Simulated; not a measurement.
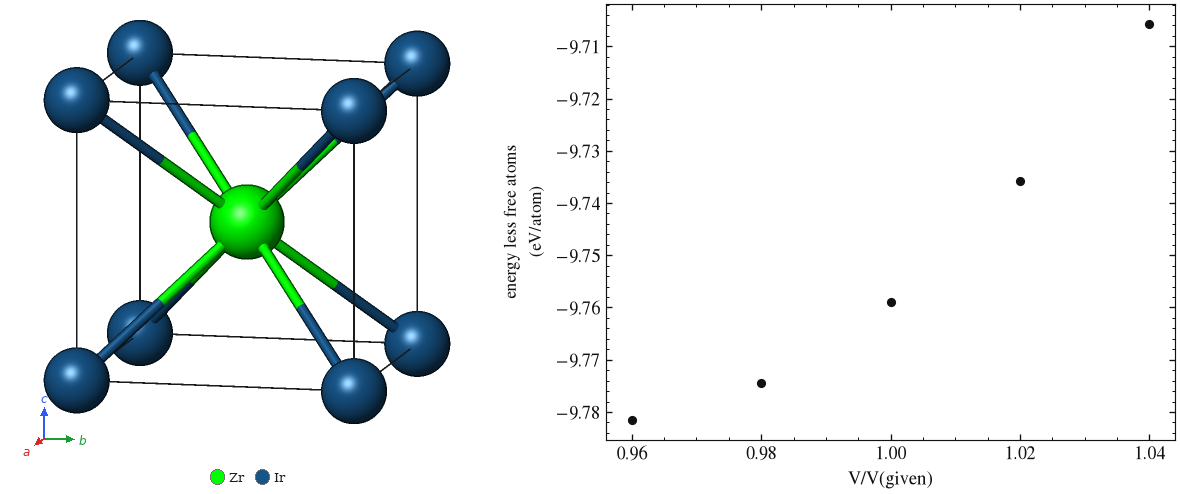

The figure shows the energy less free atoms against V/V(given) for ZrIr, space group Pm-3m (No. 221). The conventional cell is drawn beside the plot.

Starting cell:
```yaml
crystal:
  lattice:
    - [3.31733, 0.00000, 0.00000]
    - [0.00000, 3.31733, 0.00000]
    - [0.00000, 0.00000, 3.31733]
  atoms:
    - { symbol: Zr, position: [0.50000, 0.50000, 0.50000] }
    - { symbol: Ir, position: [0.00000, 0.00000, 0.00000] }
```

Calculation: periodic Kohn-Sham DFT of a crystal at fixed atoms, scaled to the stated factor times the given cell; pressure positive in compression, energy less spherical unpolarised free atoms. Level: PBEsol.

| setting | value |
| --- | --- |
| method | all-electron LAPW |
| relativity | scalar |
| k mesh | 12×12×12 |
| occupations | Fermi–Dirac |
| smearing width | 0.05 eV |
| basis error target | 1 (meV/atom) |
| nucleus | Gaussian |

V(given) is 18.25 Å³/atom.

From this curve and the settings, what does the calculation give for the pressure at the same points?

The pressure falls from −1.0 GPa at V/V(given) 0.96 to −14.6 GPa at 1.04.

| V/V(given) | pressure (GPa) |
| --- | --- |
| 0.96 | −1.0 |
| 0.98 | −5.0 |
| 1.00 | −8.6 |
| 1.02 | −11.8 |
| 1.04 | −14.6 |

Note: no spin-orbit coupling on heavy atoms; the volumes run don't bracket the minimum of the energy, so any equilibrium value is extrapolated.

Timing: 5 timed runs behind this (inputs of 2 atoms) needed 17 to 24 s of wall time each (median 19 s), on one thread (processor not recorded). The program was a development build.
